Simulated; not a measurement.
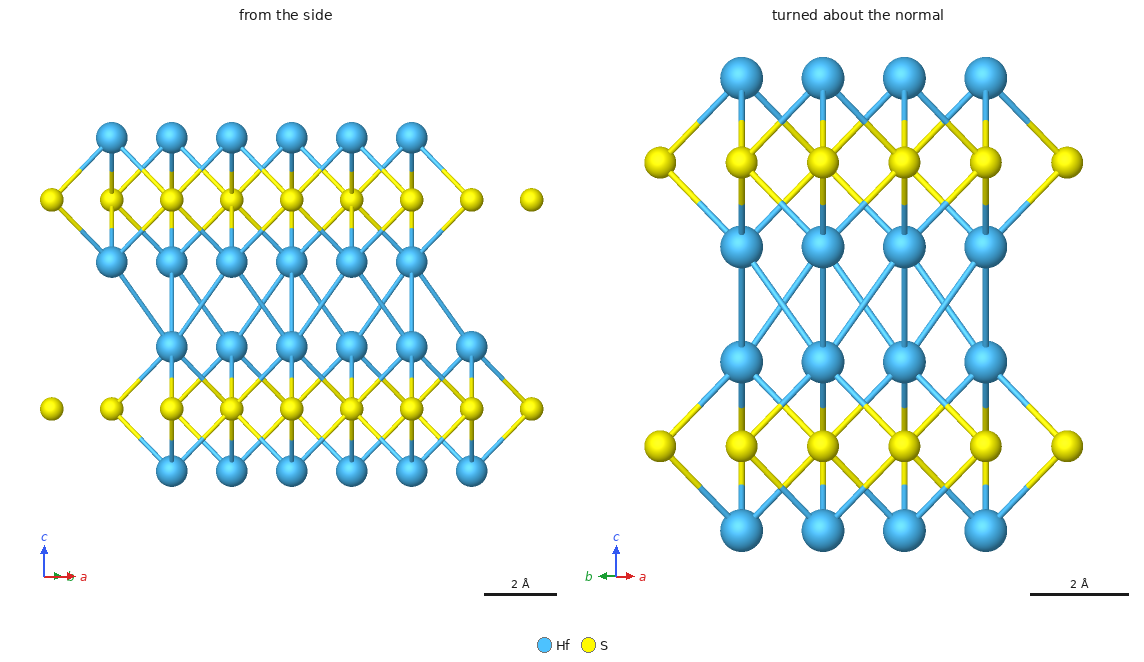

A ball-and-stick picture of a periodic slab, seen from the side and turned about the normal. The surface normal points up in side views; the vacuum is left out. 3×2 cells are drawn in the plane, with atoms at the edges repeated.

The cell holds 4 Hf, 2 S.

Question: What is exposed at the top and at the bottom?

Answer: The top face ends in Hf, the bottom face in Hf. The two faces are alike.

Question: How far does the slab extend along the normal?

Answer: About 9 Å from the lowest to the highest atom.

Question: State the number of planes and their content from above.

Answer: Six planes: Hf / S / Hf / Hf / S / Hf.

The initial geometry was a structure listed in the Materials Project. The crystal was then opened or pressed together across a cut. It went into a calculation with the program.

Run time: the PBEsol single point behind this (6 atoms in its input) took 19 s (wall time) on 2 threads of Intel Xeon 6975P-C (Granite Rapids), with a peak memory of 1.1 GiB. The host was shared, so the time is rough. The program was a development build.
